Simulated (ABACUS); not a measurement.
**Energy of Ni along an even scaling of the cell**

System: Ni (Im-3m, 1 atom in the cell).
Method: Kohn-Sham DFT of a periodic cell, PBE, PseudoDojo NC SR 0.4.1 PBE standard, spin-polarised (ABACUS 3.10.1).

The 7 runs differ only in the geometry, by an even scaling of the cell at fixed fractional positions. The structure derives from a Materials Project entry.

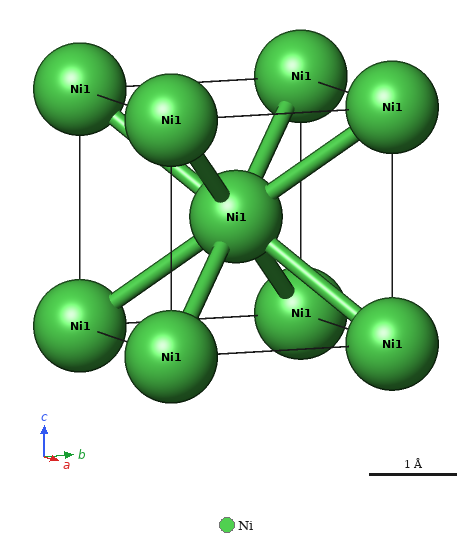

Figure 1. The structure of run 4 (ball-and-stick view of the cell 2 times as large as that of the calculation, set on its symmetry axes, seen slightly off an axis; atoms are numbered from 1 in the order of the input).

**Input file of run 4**
```
INPUT_PARAMETERS
suffix              Ni
calculation         scf
basis_type          pw
pseudo_dir          ./
symmetry            1
dft_functional      pbe
ecutwfc             98
pseudo_rcut         10
nspin               2
nbands              14
ks_solver           dav
smearing_method     fd
smearing_sigma      0.00367493
scf_thr             1e-08
scf_nmax            100
mixing_type         broyden
mixing_beta         0.4
cal_force           1
cal_stress          1
kpar                4
```

**File STRU of run 4**
```
ATOMIC_SPECIES
Ni 58.6934 Ni.upf

LATTICE_CONSTANT
1.8897261246

LATTICE_VECTORS
-1.3837154700 1.3837154700 1.3837154700
1.3837154700 -1.3837154700 1.3837154700
1.3837154700 1.3837154700 -1.3837154700

ATOMIC_POSITIONS
Direct

Ni
0.0
1
0.0000000000 0.0000000000 0.0000000000 1 1 1 mag 1
```

**File KPT of run 4**
```
K_POINTS
0
Gamma
13 13 13 0 0 0
```

Command:
```bash
OMP_NUM_THREADS=1 mpirun -np 4 abacus > log
```

Lattice vectors (Å) and fractional positions of run 4:
```
  -1.383715    1.383715    1.383715
   1.383715   -1.383715    1.383715
   1.383715    1.383715   -1.383715
Ni  0.000000  0.000000  0.000000
```

Run 6 differs from it as follows:
```diff
--1.3837154700 1.3837154700 1.3837154700
-1.3837154700 -1.3837154700 1.3837154700
-1.3837154700 1.3837154700 -1.3837154700
+-1.4019243406 1.4019243406 1.4019243406
+1.4019243406 -1.4019243406 1.4019243406
+1.4019243406 1.4019243406 -1.4019243406
```

**Results, with one run withheld**

| run | volume per atom (Å³) | free energy per atom, from the lowest run given (meV) | pressure (GPa) |
| --- | --- | --- | --- |
| 1 | 9.962 | 70.32 | 24.29 |
| 2 | 10.174 | 42.14 | 18.19 |
| 3 | 10.385 | 21.55 | 12.77 |
| 4 | 10.597 | 7.75 | 7.94 |
| 5 | 10.809 | 0.00 | 3.62 |
| 6 | 11.021 | ? | ? |
| 7 | 11.233 | 0.13 | −3.66 |

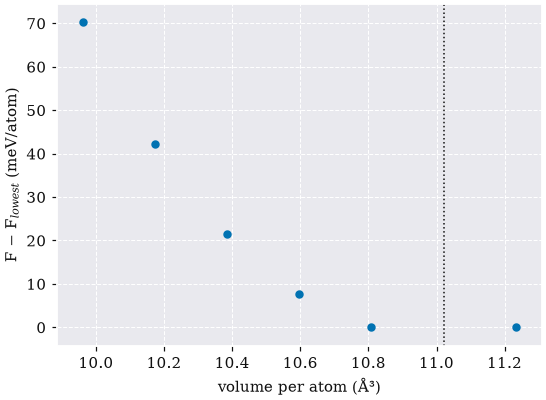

Figure 2. Free energy per atom of the runs given; the dotted line marks run 6.

What should run 6 give?

A cubic polynomial in V^(−2/3) (the Birch–Murnaghan form), fitted to the 6 runs given, misses them by at most 0.04 meV per atom. With x = V^(−2/3) − 0.20838 Å⁻², it reads F = 12.483 + 4693.4 x + 3.7597e+05 x² + 7.8623e+05 x³ (meV per atom). At run 6 it gives −2.36 meV per atom, and the run itself gives −2.34. The slope of the fit gives a pressure −dF/dV of −0.12 GPa there, and the run prints −0.22 GPa. The two needn't agree exactly: the fit is approximate, and the printed stress is taken on a finite basis. The fit has its minimum at 11.014 Å³ per atom, where V d²F/dV² gives 190 GPa: the bulk modulus at this level, since symmetry fixes the shape and the positions.

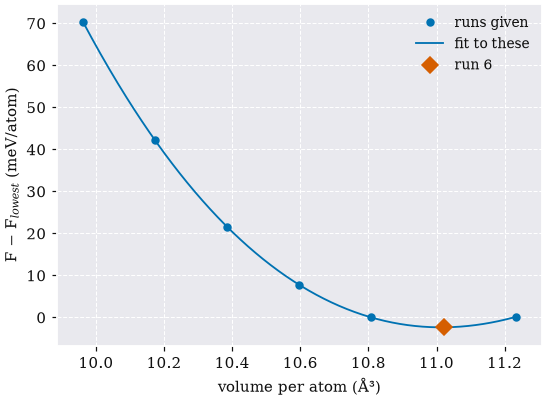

Figure 3. The fit and the withheld run.

**Some lines of the output (run 6)**
```
[...]
                             Volume (A^3) = 11.0213
 E_Fermi        1.3228917424         17.9988655337
 E_Fermi        1.3363541066         18.1820303949
 E_Fermi        1.3335990703         18.1445462038
 E_Fermi        1.3349919752         18.1634976475
 E_Fermi        1.3356385815         18.1722951769
 E_Fermi        1.3354015204         18.1690697954
 E_Fermi        1.3354338653         18.1695098697
 E_KS(sigma->0) -335.5730975979      -4565.7062228417
 E_Fermi        1.3353931907         18.1689564640
 final etot is -4565.7137922 eV
 EFERMI = 18.168956464 eV
 TOTAL-PRESSURE: -2.249750 KBAR
 !FINAL_ETOT_IS -4565.7137921810681291 eV
```

Run times: 7 timed runs behind this (PBE equation of state) took 13 to 26 s of wall time each (median 24 s), on 4 MPI ranks of Intel Xeon Platinum 8259CL (Skylake/Cascade Lake). The hosts were shared with other jobs, which can slow a run.
